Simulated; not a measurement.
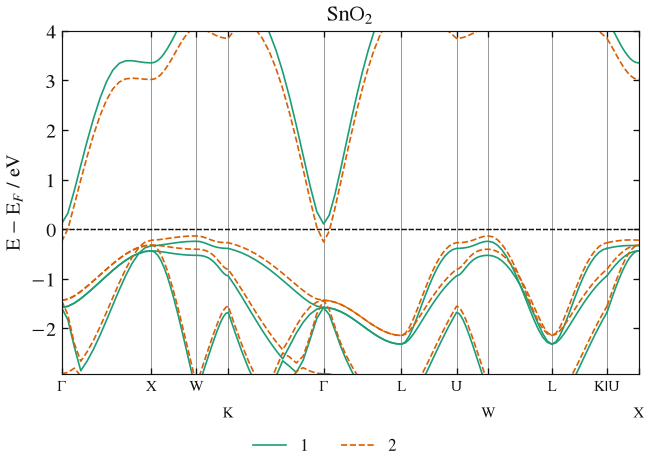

Band structures of fluorite-type SnO2, space group Fm-3m (No. 225), 3 atoms in the primitive cell (cubic a = 5.148 Å), by two methods on the same cell. Each is counted from its own Fermi level.

Which curve is which? The methods: revPBE, r2SCAN.

Answer. 1 is r2SCAN; 2 is revPBE. r2SCAN gives a gap of 0.35 eV along the path and revPBE gives a metal.

Settings. r2SCAN: built-in PAW, no spin polarisation, no spin-orbit coupling, 9×9×9 k mesh, 500 eV cutoff, Fermi-Dirac smearing of 0.05 eV. revPBE: built-in PAW, no spin polarisation, no spin-orbit coupling, 9×9×9 k mesh, 420 eV cutoff, Fermi-Dirac smearing of 0.05 eV.

The cell is at 3 GPa in revPBE and −10 GPa in r2SCAN. The PAW data sets were made with another functional. The usual form of SnO2 is rutile. revPBE: the bands overlap only a little at an even electron count, and semilocal functionals can close small gaps, so the real material need not be a metal. LDA, GGA and most meta-GGA functionals understate gaps.

Wall time of the runs with 3 atoms in the input: revPBE band structure, 2 s; r2SCAN band structure, 3.4 s. They ran on 2 threads of Arm Neoverse V2. Each time covers all that its run computed. The hosts were shared, and the program was a development build.
